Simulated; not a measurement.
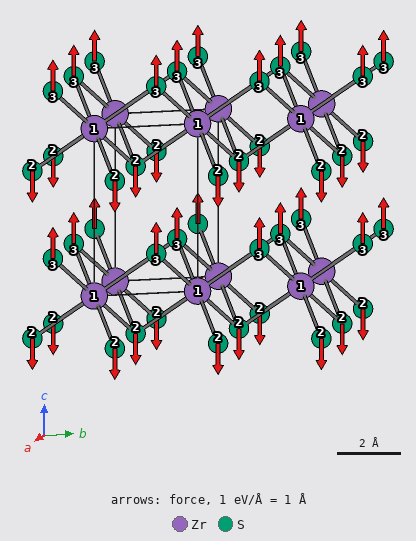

Starting geometry of a crystal of ZrS2 (set up in P-3m1) with the computed forces as red arrows. Style: ball-and-stick. Shown: the cell of the calculation, repeated 1 × 2 × 1 with one cell outlined, slightly off an axis.

Case: relaxed at 10 GPa.

Theory: DFT PBE, scalar-relativistic, plane waves, PAW.

Input
```yaml
crystal:
  lattice:
    - [3.5070435045, 0.0, 0.0]
    - [-1.7535217522, 3.0371887671, 0.0]
    - [0.0, 0.0, 5.4281858159]
  atoms:
    - { symbol: Zr, position: [0.0, 0.0, 0.0] }
    - { symbol: S, position: [0.6666666667, 0.3333333333, 0.736861771] }
    - { symbol: S, position: [0.3333333333, 0.6666666667, 0.263138229] }
basis:
  ecutwfc: 420
kpoints:
  mp_grid: { grid: [12, 12, 8] }
hamiltonian:
  xc: pbe
scf:
  occupations: { method: gaussian, width: 0.02 }
output:
  forces: true
  stress: true
  eigenvalues: true
relax:
  adjacent_minimum: "off"
  f_tol: 0.008
  max_steps: 50
  cell: { stress_tol: 0.08, p_target: 10.0 }
```

Command:
```bash
dft run input.yaml --threads 1 --pin off --max-ram 2560MiB --backend cpu --events-out ev --progress --plain --runs-dir out
```

Is this structure relaxed? If not, where do the atoms go?

It isn't relaxed: the largest force vector, on S atoms, is 1.03 eV/Å. The atoms end up moving mostly along the starting forces (cosine between the two patterns 1.00). After 3 accepted moves (5 points after the start) the energy has fallen by 0.103 eV per cell of the calculation. With the target pressure of 10 GPa, the enthalpy E + pV changes by −75.2 meV per cell of the calculation. Largest force component: 1 eV/Å at the start, 0.00023 eV/Å at the end. The pressure goes from 15.79 to 10.00 GPa. The line search rejected the trial step at point 1 of the run, counted from 0. At 1 point the geometry stayed and the basis and grid were re-selected for the new cell (energy shift of 0.1 meV per cell of the calculation at most each time). The largest moves relative to the cell, 0.064 Å, are those of S2 and S3. S2 goes along −c. Zr stays in place. The drawn cell changes as follows: a = b 3.507 → 3.536 Å (+0.8 %), c 5.428 → 5.380 Å (−0.9 %); the volume changes by +0.8 %. Among the contacts that change: Zr1–S2 2.478 → 2.522 Å. The space group stays P-3m1 (No. 164).

Run time: the run behind this (3 atoms in its input) took 22 s of wall time on one thread of Intel Xeon 6975P-C (Granite Rapids), with a peak memory of 0.45 GiB. The host was shared with other jobs. The program was a development build.
